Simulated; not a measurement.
A periodic structure is given below.

```yaml
crystal:
  lattice:
    - [7.31014, 0.00000, 0.00000]
    - [0.00000, 3.58744, 0.00000]
    - [-2.43671, 0.00000, 6.91359]
  atoms:
    - { symbol: In, position: [0.87550, 0.50000, 0.12649] }
    - { symbol: Ga, position: [0.87515, 0.00000, 0.62544] }
    - { symbol: As, position: [0.99487, 0.00000, 0.98460] }
    - { symbol: As, position: [0.00449, 0.50000, 0.51346] }
    - { symbol: In, position: [0.37550, 0.00000, 0.12649] }
    - { symbol: Ga, position: [0.37515, 0.50000, 0.62544] }
    - { symbol: As, position: [0.49487, 0.50000, 0.98460] }
    - { symbol: As, position: [0.50449, 0.00000, 0.51346] }
```

What crystal do these data define?

Answer. Composition: InGaAs2. It is base-centred monoclinic, space group Cm (No. 8). Content of the cell: 2 In, 2 Ga, 4 As (Z = 2). The polyhedra are GaAs4 tetrahedra and InAs4 tetrahedra; they share corners. Each In atom has four As in a distorted tetrahedral arrangement at 2.38 to 2.68 Å around it. The coordination shell of Ga holds four As in a distorted tetrahedral arrangement at 2.30 to 2.56 Å. As takes two kinds of site: 2a with three In and one Ga in a distorted tetrahedral arrangement (2.38 to 2.63 Å to In, 2.48 Å to Ga); 2a with three Ga and one In in a distorted tetrahedral arrangement (2.30 to 2.56 Å to Ga, 2.68 Å to In). The bonds build a three-dimensional framework.

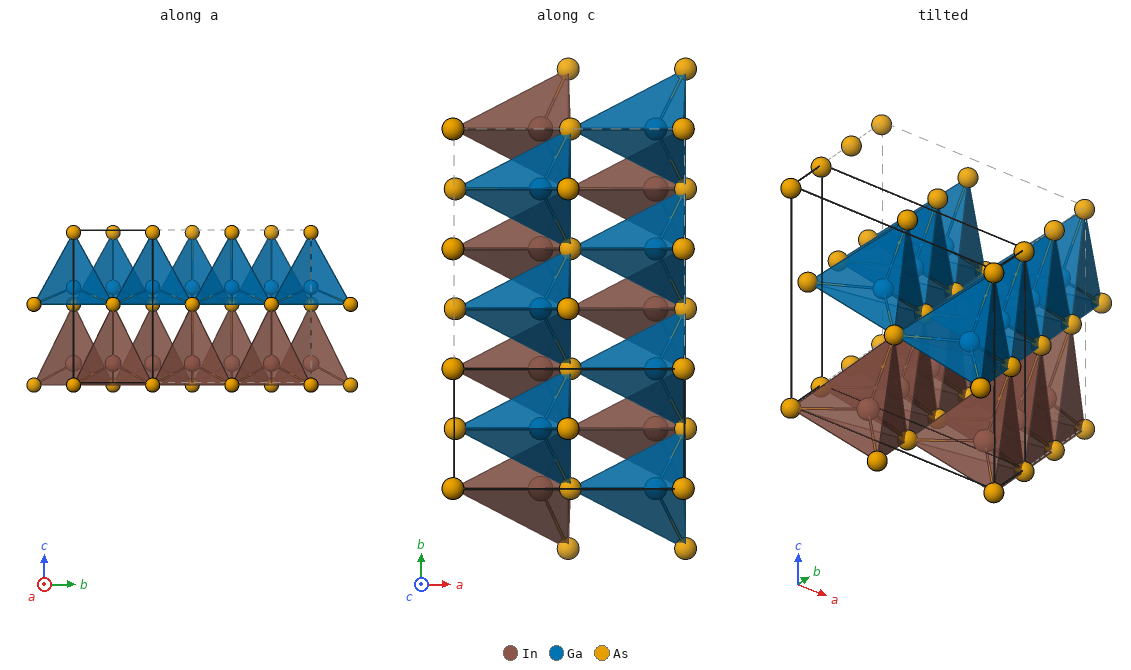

The crystal in a polyhedral representation, seen along the a axis, along the c axis and slightly off an axis. A block of 1×3×1 cells is shown, with one conventional unit cell in solid outline. Some neighbours outside the box are added. Colours: indium brown, gallium blue, arsenic orange.

The starting point was a structure listed in the Materials Project. The cell was then strained or its atoms displaced on purpose. It went into a calculation with the program.

At this level of theory the cell isn't at rest (compressed, at 15 GPa and force components up to 2.1 eV/Å), so its distances can differ from those at equilibrium, the more so the softer the solid.

Cost: the PBE single point behind this (4 atoms in its input) needed 1.7 min of wall time on one thread of AMD EPYC 7R43 (Zen 3), with a peak memory of 1.2 GiB. Launch command: `dft run input.yaml --threads 1 --pin off --max-ram 2560MiB --backend cpu --events-out ev --progress --plain --runs-dir out`. The host was shared, and the program was a development build.
